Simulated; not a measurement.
## Pt: a changed input and its effect

System: Pt (I4/mmm, 2 atoms in the cell).
Method of the first run: DFT, PBEsol, plane waves, PAW, no spin polarisation.

The structure derives from a Materials Project entry. Text and figures count atoms from 1; the logs count them from 0 in places.

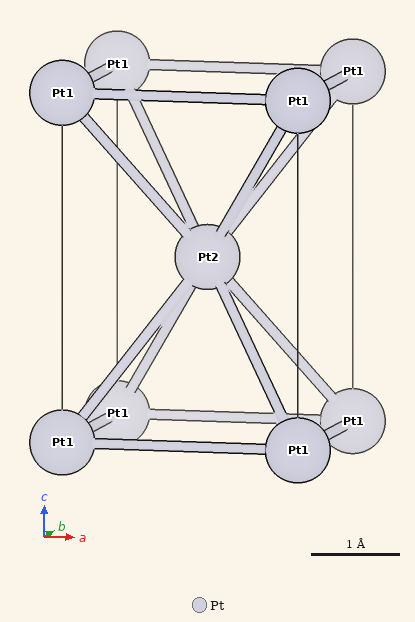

Fig. 1: The structure (ball-and-stick view of the reduced cell, seen slightly off an axis; atoms are numbered from 1 in the order of the input). Near neighbours in the crystal (not all of them lie inside the picture): Pt has 12 Pt at 2.78 to 2.83 Å.

## Input file, the first run
```yaml
crystal:
  lattice:
    - [4.0056786547, 0.0, 1.0e-10]
    - [0.0, 4.0056786547, 0.0]
    - [-2.0028393274, 0.0, 1.9233005903]
  atoms:
    - { symbol: Pt, position: [0.0, 0.0, 0.0] }
    - { symbol: Pt, position: [0.5, 0.5, 0.0] }
basis:
  xc_grid: 2
kpoints:
  mp_grid: { grid: [9, 9, 18] }
hamiltonian:
  xc: pbesol
scf:
  occupations: { method: gaussian, width: 0.1 }
  eigensolver: { kind: davidson }
output:
  forces: true
  eigenvalues: true
  stress: true
```

Command:
```bash
dft run input.yaml --threads 8 --pin off --max-ram 20480MiB --backend cpu --events-out ev --progress --plain --runs-dir out
```

Hardware: 8 threads of Intel Xeon @ 2.70GHz, 189 GiB of memory available, shared host.

## Output, shortened to warnings, some set-up lines, iterations and results (the first run)
```
Basis set: ecut = 420 eV, 617 PW (Γ), exchange–correlation on 54×54×40 points (8 copies of the dense FFT grid, shifted against one another)
Symmetry: 16 space group operations
k-points: 250 of 1458
Initial density: superposition of atomic densities (neutral atoms: chi_scale 0, normalization atom), corrected by the library's trained network
[...]
SCF iter   1: F=—  HF=-24767.624139 eV  |F-HF|=—  |Δ(HF+E_count)|=         —  Δρ=7.18e-3  dr2=1.25e-2  ethr=1.77e-3  ⟨swp⟩=6.5  Hψ=21788  notcnv=0
SCF iter   2: F=—  HF=-24767.621649 eV  |F-HF|=—  |Δ(HF+E_count)|=   2.49e-3  Δρ=3.55e-3  dr2=3.02e-3  ethr=3.48e-5  ⟨swp⟩=2.8  Hψ=10549  notcnv=0  defer=3
SCF iter   3: F=—  HF=-24767.620927 eV  |F-HF|=—  |Δ(HF+E_count)|=   7.22e-4  Δρ=4.60e-4  dr2=3.20e-5  ethr=8.41e-8  ⟨swp⟩=3.0  Hψ=23779  notcnv=0
SCF iter   4: F=—  HF=-24767.620933 eV  |F-HF|=—  |Δ(HF+E_count)|=   6.14e-6  Δρ=8.70e-5  dr2=1.99e-6  ethr=8.41e-8  ⟨swp⟩=2.0  Hψ=10090  notcnv=0
SCF iter   5: F=-24767.620933 eV  HF=-24767.620933 eV  |F-HF|=7.75e-9  |Δ(HF+E_count)|=   1.79e-7  Δρ=2.13e-5  dr2=7.18e-8  ethr=5.52e-9  ⟨swp⟩=2.7  Hψ=10378  notcnv=0
SCF iter   6: F=-24767.620933 eV  HF=-24767.620933 eV  |F-HF|=6.88e-10  |Δ(HF+E_count)|=   1.89e-9  Δρ=4.71e-6  dr2=3.95e-9  ethr=1.99e-10  ⟨swp⟩=2.9  Hψ=10787  notcnv=0
SCF 1 converged in 6 iterations: F = -24767.620933 eV  dr2 = 3.95e-9
  Residual-converged pass: ⟨swp⟩=3.0  Hψ=11741  notcnv=0  max |occ|·‖R‖ = 6.6e-6 eV (tolerance 6.7e-6 eV)  dr2=4.18e-9  dr2_onsite=2.43e-10  max |Δocc| = 1.0e-8
SCF converged after 6 iterations
Free energy (F): -24767.620933 eV
Harris-Foulkes:  -24767.620933 eV  (|F-HF|=6.88e-10)
Internal energy: -24767.601375 eV  (E = F + TS)
E sigma→0 (E₀):  -24767.611154 eV
Entropy (-TS):   -0.019557 eV (-9.779 meV/atom)
Fermi energy:    22.517424 eV
--- Per-component energies (eV) ---
  E_band       = -285.021343
  E_kinetic    = 1274.152566
  E_local      = -2986.768896  (includes V_loc(G=0)·N_el)
  E_nonlocal   = 405.885665
  E_hartree    = 1103.724639
  E_xc         = -520.123105
  E_vxc        = -604.084539  (∫ρ·V_xc dr)
  E_paw        = -18632.459849  (= ΣΔE_a)
  E_vpaw       = -581.654524  (= ΣTr[D̂ρ^β])
  E_aug_tail   = 0.000388  (compensation charges beyond the density's cutoff)
  E_ewald      = -5412.586746
  E_core_change = 0.573962  (= ΣΔE_core)
  E_smearing   = -0.019557  (= −TS)
  E_closure    = -0.000000  (closes the sum)
  Σ components = -24767.620933   (vs F -24767.620933, Δ=0.00e0)
--- Forces (eV/Å), atoms counted from 1 ---
  atom   1  Pt    -0.00000000     0.00000000    -0.00000000
  atom   2  Pt     0.00000000     0.00000000     0.00000000
  max |Σ_I F_I| component: 1.01e-29 eV/Å
--- Stress (GPa, compression-positive) ---
       -8.046311       0.000000      -0.000000
        0.000000      -8.046312      -0.000000
       -0.000000      -0.000000      -4.311815
  P = ⅓ Tr σ = -6.8015 GPa (-68.015 kbar)
```

For the second run the input was changed thus:
```diff
-  xc_grid: 2
+  ecutwfc: 500
-  xc: pbesol
+  xc: r2scan
-  eigensolver: { kind: davidson }
+  write_density: true
+  write_potential: true
+  elf: true
+  volumetric_format: npy
```

Predict how the results change.

The total energies belong to different methods, so their difference says nothing on which is more stable or more accurate. The pressure goes from −6.80 to −2.24 GPa. The functional changes from PBEsol to r2SCAN. The SCF takes 7 iterations against 6. The plane waves at Γ go from 617 to 779. On the same kind of shared host the second run took about 2 times as long.

## Output, shortened to warnings, some set-up lines, iterations and results (the second run)
```
Basis set: ecut = 500 eV, 779 PW (Γ), exchange–correlation on 120×120×96 points (64 copies of the dense FFT grid, shifted against one another)
Symmetry: 16 space group operations
k-points: 250 of 1458
Initial density: superposition of atomic densities (neutral atoms: chi_scale 0, normalization atom), corrected by the library's trained network
[...]
SCF iter   1: F=—  HF=-25073.562031 eV  |F-HF|=—  |Δ(HF+E_count)|=         —  Δρ=1.39e-2  dr2=4.66e-2  dr2_τ=2.17e-2  ethr=1.77e-3  ⟨swp⟩=5.1  Hψ=22476  notcnv=0
SCF iter   2: F=—  HF=-25073.569972 eV  |F-HF|=—  |Δ(HF+E_count)|=   7.94e-3  Δρ=6.42e-3  dr2=8.26e-3  dr2_τ=1.38e-3  ethr=1.29e-4  ⟨swp⟩=2.2  Hψ=9720  notcnv=0  defer=1
SCF iter   3: F=—  HF=-25073.570613 eV  |F-HF|=—  |Δ(HF+E_count)|=   6.41e-4  Δρ=1.76e-3  dr2=5.76e-4  dr2_τ=2.54e-5  ethr=2.30e-5  ⟨swp⟩=2.0  Hψ=7574  notcnv=0  defer=1
SCF iter   4: F=—  HF=-25073.570898 eV  |F-HF|=—  |Δ(HF+E_count)|=   2.85e-4  Δρ=4.12e-4  dr2=3.36e-5  dr2_τ=2.78e-6  ethr=1.60e-6  ⟨swp⟩=2.0  Hψ=7927  notcnv=0  defer=1
SCF iter   5: F=—  HF=-25073.570939 eV  |F-HF|=—  |Δ(HF+E_count)|=   4.10e-5  Δρ=1.23e-4  dr2=4.20e-6  dr2_τ=2.24e-7  ethr=9.34e-8  ⟨swp⟩=2.5  Hψ=10010  notcnv=0  defer=1
SCF iter   6: F=—  HF=-25073.570943 eV  |F-HF|=—  |Δ(HF+E_count)|=   4.29e-6  Δρ=2.35e-5  dr2=1.41e-7  dr2_τ=3.44e-8  ethr=1.17e-8  ⟨swp⟩=2.0  Hψ=7996  notcnv=0  defer=1
SCF iter   7: F=-25073.570943 eV  HF=-25073.570943 eV  |F-HF|=3.49e-9  |Δ(HF+E_count)|=   7.57e-8  Δρ=9.18e-6  dr2=2.19e-8  dr2_τ=6.63e-10  ethr=2.78e-10  ⟨swp⟩=7.7  Hψ=33289 …
SCF 1 converged in 7 iterations: F = -25073.570943 eV  dr2 = 2.19e-8
SCF converged after 7 iterations
Free energy (F): -25073.570943 eV
Harris-Foulkes:  -25073.570943 eV  (|F-HF|=3.49e-9)
Internal energy: -25073.552576 eV  (E = F + TS)
E sigma→0 (E₀):  -25073.561759 eV
Entropy (-TS):   -0.018367 eV (-9.184 meV/atom)
Fermi energy:    22.420972 eV
--- Per-component energies (eV) ---
  E_band       = -315.289998
  E_kinetic    = 1275.200051
  E_local      = -2992.369444  (includes V_loc(G=0)·N_el)
  E_nonlocal   = 404.119509
  E_hartree    = 1112.377020
  E_xc         = -500.118008
  E_vxc        = -674.889371  (∫ρ·V_xc dr)
  E_paw        = -18959.712277  (= ΣΔE_a)
  E_vpaw       = -595.232361  (= ΣTr[D̂ρ^β])
  E_aug_tail   = 0.000307  (compensation charges beyond the density's cutoff)
  E_vtau       = 43.119853  (kinetic-family band-sum trace: ∫τ·v_τ [+ j·A + Jᵃ·Aᵃ] dr)
  E_ewald      = -5412.586746
  E_core_change = -0.462989  (= ΣΔE_core)
  E_smearing   = -0.018367  (= −TS)
  E_closure    = 0.000000  (closes the sum)
  Σ components = -25073.570943   (vs F -25073.570943, Δ=0.00e0)
--- Forces (eV/Å), atoms counted from 1 ---
  atom   1  Pt     0.00000000     0.00000000     0.00000000
  atom   2  Pt    -0.00000000     0.00000000     0.00000000
  max |Σ_I F_I| component: 1.81e-29 eV/Å
--- Stress (GPa, compression-positive) ---
       -3.349576       0.000000      -0.000000
        0.000000      -3.349576      -0.000000
       -0.000000      -0.000000      -0.009062
  P = ⅓ Tr σ = -2.2361 GPa (-22.361 kbar)
```

## The two runs side by side

| quantity | the first run | the second run |
| --- | --- | --- |
| outcome | converged | converged |
| free energy per atom (eV) | −12383.8105 | −12536.7855 |
| energy per atom, smearing taken to zero (eV) | −12383.8056 | −12536.7809 |
| gap on the mesh (eV) | 0.00 | 0.00 |
| pressure (GPa) | −6.80 | −2.24 |
| largest force (eV/Å) | 0.000 | 0.000 |
| SCF iterations | 6 | 7 |
| irreducible k-points | 250 | 250 |
| plane waves at Γ | 617 | 779 |
| wall time (shared host) | 2.4 s | 4.8 s |

For both runs: Spin–orbit coupling is left out, which matters for Pt. For the first run: The cell is under a tension of 6.8 GPa at this level, so it is not at its volume of zero pressure.
